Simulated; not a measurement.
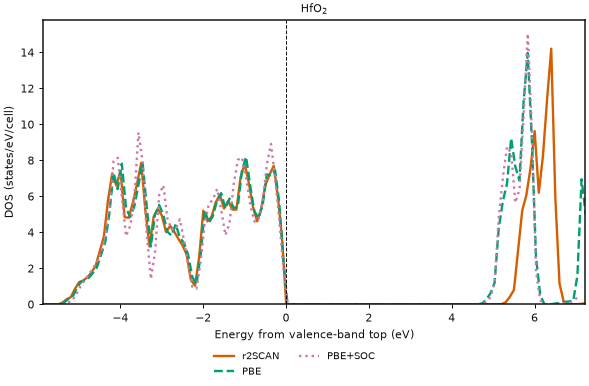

Total densities of states of HfO₂, space group P4_2/nmc (No. 137), 6 atoms in the cell, by three methods on the same cell. Each is counted from its own valence-band top.

What changes from one method to the other?

r2SCAN gives a gap of 5.20 eV, PBE gives a gap of 4.67 eV and PBE+SOC gives a gap of 4.67 eV.

Settings. r2SCAN: DFT r2SCAN, scalar-relativistic, plane waves, PAW, no spin polarisation, 6×6×4 k mesh, 500 eV cutoff, Gaussian smearing of 0.02 eV. PBE: DFT PBE, scalar-relativistic, plane waves, PAW, no spin polarisation, 6×6×4 k mesh, 420 eV cutoff, Gaussian smearing of 0.02 eV. PBE+SOC: DFT PBE, spin-orbit coupling, plane waves, PAW, 6×6×4 k mesh, 420 eV cutoff, Gaussian smearing of 0.02 eV.

Cost: 3 timed runs behind this (inputs of 6 atoms) needed 37 to 80 s of wall time each, on 1 to 2 threads of Arm Neoverse V2 or Intel Xeon Platinum 8375C (Ice Lake). The hosts were shared, so the times are rough. The program was a development build.
